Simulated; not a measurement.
Read the following structure.

```yaml
crystal:
  lattice:
    - [5.16576, 0.00000, 0.00000]
    - [0.00000, 8.51604, 0.00000]
    - [-1.83547, 0.00000, 4.86251]
  atoms:
    - { symbol: Mn, position: [0.00000, 0.00000, 0.00000] }
    - { symbol: Mn, position: [0.50000, 0.16547, 0.00000] }
    - { symbol: Mn, position: [0.50000, 0.83453, 0.00000] }
    - { symbol: O, position: [0.69781, 0.00000, 0.22259] }
    - { symbol: O, position: [0.75612, 0.16433, 0.80449] }
    - { symbol: O, position: [0.75612, 0.83567, 0.80449] }
    - { symbol: O, position: [0.24388, 0.16433, 0.19551] }
    - { symbol: O, position: [0.24388, 0.83567, 0.19551] }
    - { symbol: O, position: [0.30219, 0.00000, 0.77741] }
    - { symbol: Mn, position: [0.50000, 0.50000, 0.00000] }
    - { symbol: Mn, position: [0.00000, 0.66547, 0.00000] }
    - { symbol: Mn, position: [0.00000, 0.33453, 0.00000] }
    - { symbol: O, position: [0.19781, 0.50000, 0.22259] }
    - { symbol: O, position: [0.25612, 0.66433, 0.80449] }
    - { symbol: O, position: [0.25612, 0.33567, 0.80449] }
    - { symbol: O, position: [0.74388, 0.66433, 0.19551] }
    - { symbol: O, position: [0.74388, 0.33567, 0.19551] }
    - { symbol: O, position: [0.80219, 0.50000, 0.77741] }
```

Summarise the structure in words.

Answer. It has the composition MnO$_{2}$. It is base-centred monoclinic, space group C2/m (No. 12). Counting shared atoms by their share gives 6 Mn, 12 O, or 18 atoms. Each Mn has six O in a distorted octahedral arrangement at 1.88 to 2.25 Å. O bonds to three Mn in a trigonal pyramidal arrangement at 1.88 to 2.25 Å. Some metal-metal contacts may not be counted. The contacts within bonding distance build MnO2 layers parallel to (001).

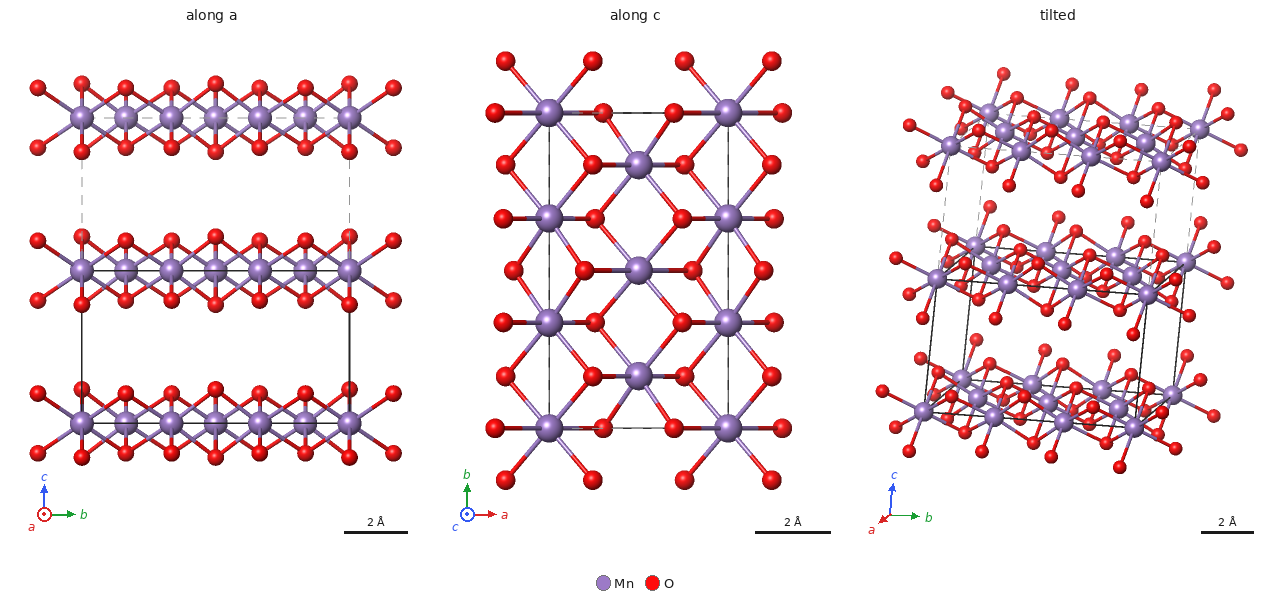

We look at a ball-and-stick model of the crystal along the a axis, along the c axis and slightly off an axis. The picture spans 1×1×2 cells, one conventional unit cell being drawn with solid lines. A few atoms beyond the faces are included. Colours: manganese light purple, oxygen red.

Origin of the cell: a structure based on an entry of the Materials Project. Earlier steps of the study, as a rule a relaxation of our own, may have changed the cell and positions, so they can lie some per cent off the listed ones. A calculation with the program used it as input.

At this level of theory the run's own cell isn't at rest (stretched, at -7 GPa and force components up to 1.9 eV/Å), so its distances can differ from those at equilibrium, the more so the softer the solid.

Timing: the PBE+D3(BJ) single point behind this (9 atoms in its input) needed 11 s on 2 threads of Intel Xeon Platinum 8375C (Ice Lake), with a peak memory of 0.59 GiB. Command: `dft run input.yaml --threads 2 --pin off --max-ram 5120MiB --backend cpu --events-out ev --progress --plain --runs-dir out`. The host was shared, so the time is rough. The program was a development build.
